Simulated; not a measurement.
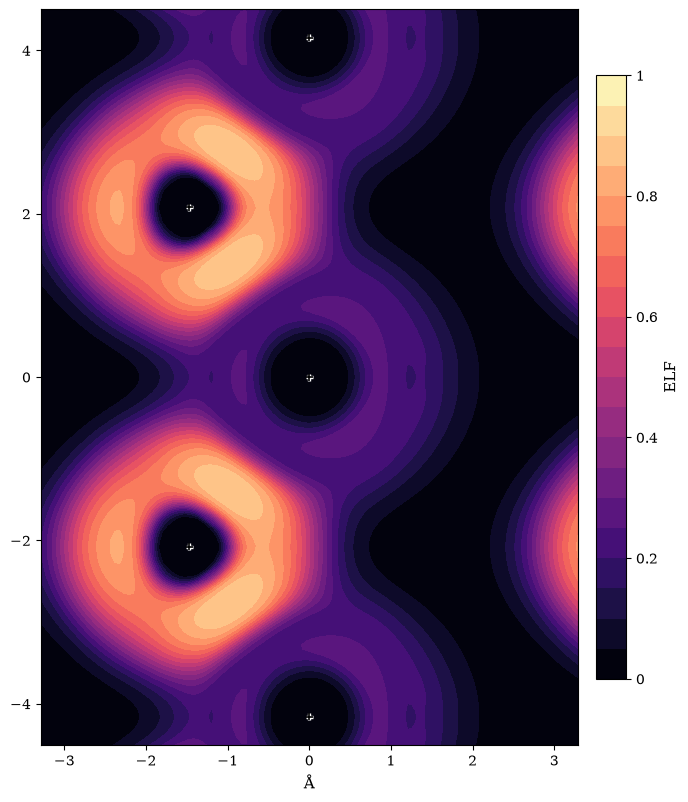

The electron localisation function on a plane through atoms (crosses mark nuclei in the plane).

Method: DFT PBEsol, scalar-relativistic, plane waves, PAW.

Candidates:
A. Al, a = 2.85 Å, b = 2.85 Å, c = 4.64 Å, α = 90.00°, β = 90.00°, γ = 120.00°. Space group P6₃/mmc; a cell that goes back to a database of computed crystals (as listed there, or changed since), not necessarily the ambient phase.
B. InP, a = 5.88 Å, b = 5.88 Å, c = 5.88 Å, α = 90.00°, β = 90.00°, γ = 90.00°. Space group F-43m.

**Which candidate gave the map?**

Candidate B: InP on the (101) plane of the conventional cell, which holds In and P. In–P (2.55 Å): the ELF peaks at about 0.90 in the valence shell of P, 0.9 Å from its nucleus, and is about 0.55 at the midpoint.

Wall times with 2 atoms in the input: PBEsol cell relaxation, 15 s on one thread of Arm Neoverse N1; PBEsol single point, 23 s on one thread of Arm Neoverse V1. Each time covers all that its run computed. The hosts were shared, and the program was a development build.
